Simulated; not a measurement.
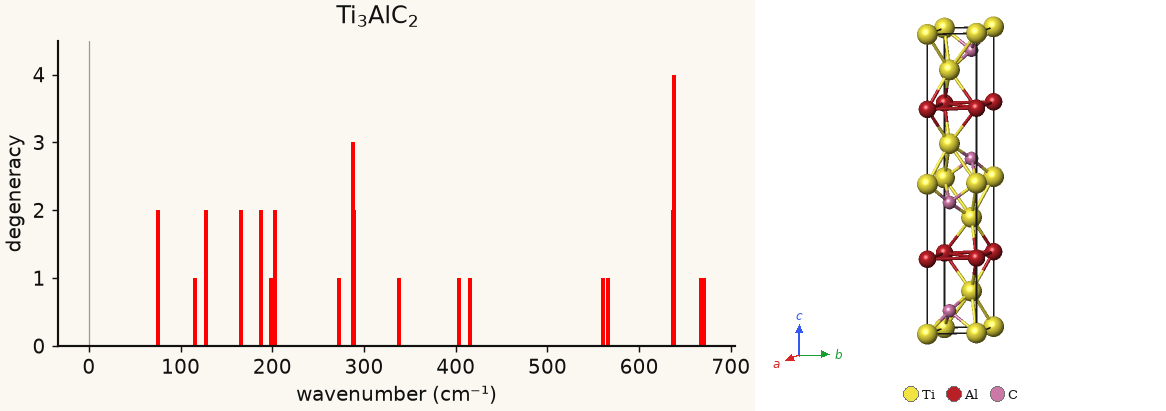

The plot gives the computed zone-centre optical phonon frequencies (the three acoustic modes are left out) for Ti₃AlC₂, space group P6_3/mmc (No. 194). The conventional cell is drawn beside the plot.

Starting cell:
```yaml
crystal:
  lattice:
    - [3.05048, 0.00000, 0.00000]
    - [-1.52524, 2.64179, 0.00000]
    - [0.00000, 0.00000, 18.51343]
  atoms:
    - { symbol: Ti, position: [0.00000, 0.00000, 0.00000] }
    - { symbol: Ti, position: [0.00000, 0.00000, 0.50000] }
    - { symbol: Ti, position: [0.33333, 0.66667, 0.12690] }
    - { symbol: Ti, position: [0.66667, 0.33333, 0.62690] }
    - { symbol: Ti, position: [0.33333, 0.66667, 0.37310] }
    - { symbol: Ti, position: [0.66667, 0.33333, 0.87310] }
    - { symbol: Al, position: [0.00000, 0.00000, 0.25000] }
    - { symbol: Al, position: [0.00000, 0.00000, 0.75000] }
    - { symbol: C, position: [0.33333, 0.66667, 0.56913] }
    - { symbol: C, position: [0.66667, 0.33333, 0.06913] }
    - { symbol: C, position: [0.33333, 0.66667, 0.93087] }
    - { symbol: C, position: [0.66667, 0.33333, 0.43087] }
```

Computed with an electronic-structure code: harmonic phonon frequencies at the zone centre with atoms at rest in the given cell, without the long-range term of polar modes, the three translations left out, imaginary frequencies are negative; plane waves with PAW datasets, Γ-centred k mesh. Level: PBEsol, no spin polarisation.

- wave cutoff: 420 eV
- k mesh: 12×12×2
- occupations: Fermi–Dirac
- smearing width: 0.15 eV
- pressure: 0 GPa
- phonon method: linear response

Q: Is the structure dynamically stable by these modes?

A: No frequency is imaginary, so the structure is stable to these displacements (zone-boundary modes weren't tested here).

Q: What is the highest frequency?

A: The highest mode lies at 671.0 cm⁻¹.

Limits of the calculation: metal sensitive to the k mesh.

Time and hardware: a run of the PBEsol phonon calculation behind this took 4.7 min of wall time on 4 threads of Arm Neoverse V1, with a peak memory of 3 GiB. The command was `dft run input.yaml --threads 4 --pin off --max-ram 12288MiB --backend cpu --events-out ev --progress --plain --runs-dir out`. The host was shared with other jobs. The program was a development build.
